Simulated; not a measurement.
# TaTe4: structure and electronic properties

The task, for TaTe4: find the equilibrium cell and see whether it has a gap, which orbitals make up the states near it and how charge is shared.

Program: an electronic-structure code. Level of theory: DFT PBE, scalar-relativistic, plane waves, PAW. These are calculated values, not measurements.

**The experiment to reproduce.**

From “Phonon States in NbTe4 and TaTe4 Quasi-One-Dimensional van der Waals Crystals”, 2023, arxiv:2311.02724, for a bulk crystal of TaTe4: lattice constant a 6.5148 ± 0.0003 Å; lattice constant c 6.811 ± 0.001 Å.

The results are compared with them further down.

### 1 The structure to begin with

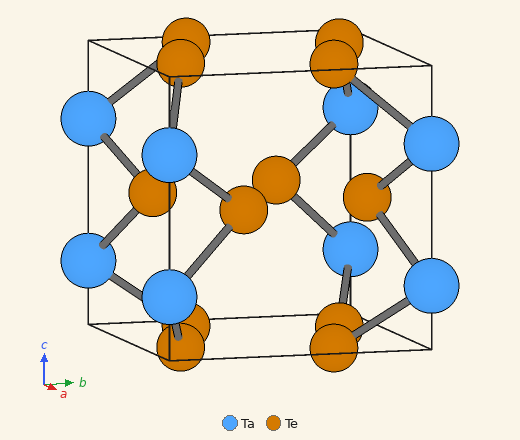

The starting structure, seen slightly off an axis (tantalum blue, tellurium orange). Atoms on the faces are drawn again on the opposite ones.

As a file:

```xyz
10
Lattice="6.5140 0.0000 0.0000 0.0000 6.5140 0.0000 0.0000 0.0000 6.8090" Properties=species:S:1:pos:R:3 pbc="T T T"
Ta    0.0000    0.0000    1.5286
Ta    0.0000    0.0000    4.9331
Te    0.9380    2.1366    0.0000
Te    4.3774    0.9380    0.0000
Te    5.5760    4.3774    0.0000
Te    2.1366    5.5760    0.0000
Te    5.5760    2.1366    3.4045
Te    2.1366    0.9380    3.4045
Te    0.9380    4.3774    3.4045
Te    4.3774    5.5760    3.4045
```

Source of the structure: the Crystallography Open Database.

### 2 Quick check of gap, pressure and forces

The input, input.yaml:

```yaml
crystal:
  lattice:
    - [6.514, 0.0, 0.0]
    - [0.0, 6.514, 0.0]
    - [0.0, 0.0, 6.809]
  atoms:
    - { symbol: Ta, position: [0.0, 0.0, 0.2245] }
    - { symbol: Ta, position: [0.0, 0.0, 0.7245] }
    - { symbol: Te, position: [0.144, 0.328, 0.0] }
    - { symbol: Te, position: [0.672, 0.144, 0.0] }
    - { symbol: Te, position: [0.856, 0.672, 0.0] }
    - { symbol: Te, position: [0.328, 0.856, 0.0] }
    - { symbol: Te, position: [0.856, 0.328, 0.5] }
    - { symbol: Te, position: [0.328, 0.144, 0.5] }
    - { symbol: Te, position: [0.144, 0.672, 0.5] }
    - { symbol: Te, position: [0.672, 0.856, 0.5] }
basis:
  ecutwfc: 420
kpoints:
  mp_grid: { grid: [4, 4, 4] }
hamiltonian:
  xc: pbe
scf:
  occupations: { method: gaussian, width: 0.1 }
output:
  forces: true
  stress: true
  eigenvalues: true
```

Started as:

```bash
dft run input.yaml --threads 2 --pin off --max-ram 5120MiB --backend cpu --events-out ev --progress --plain --runs-dir out
```

Standard output (excerpt; [...] marks lines left out):

```text
[...]
SCF converged after 7 iterations
Free energy (F): -75706.196280 eV
[...]
E sigma→0 (E₀):  -75706.185524 eV
Entropy (-TS):   -0.021511 eV (-2.151 meV/atom)
Fermi energy:    11.261822 eV
[...]
--- Forces (eV/Å), atoms counted from 1 ---
  atom   1  Ta    -0.00000000    -0.00000000     1.94584418
  atom   2  Ta    -0.00000000     0.00000000     1.94584418
  atom   3  Te     0.19421899     0.00182168    -0.48645442
  atom   4  Te    -0.00182168     0.19421899    -0.48645442
  atom   5  Te    -0.19421899    -0.00182168    -0.48645442
  atom   6  Te     0.00182168    -0.19421899    -0.48645442
  atom   7  Te    -0.19421899     0.00182168    -0.48645442
  atom   8  Te     0.00182168     0.19421899    -0.48645442
[...]
--- Stress (GPa, compression-positive) ---
        3.151091       0.000000       0.000000
        0.000000       3.151091       0.000000
        0.000000       0.000000       2.059205
  P = ⅓ Tr σ = 2.7871 GPa (27.871 kbar)
--- Band table (eV; the first three rows and the last of 18) ---
[...]
```

It took 20 s on 2 threads of Arm Neoverse V2, shared host; peak memory 0.75 GiB.

The probe gives pressure 2.8 GPa, largest force 1.95 eV/Å, gap on this mesh none (metal). With stress or forces this large, a rough relaxation on a coarse mesh goes ahead of the careful one.

(Continued in part 2 of 4.)
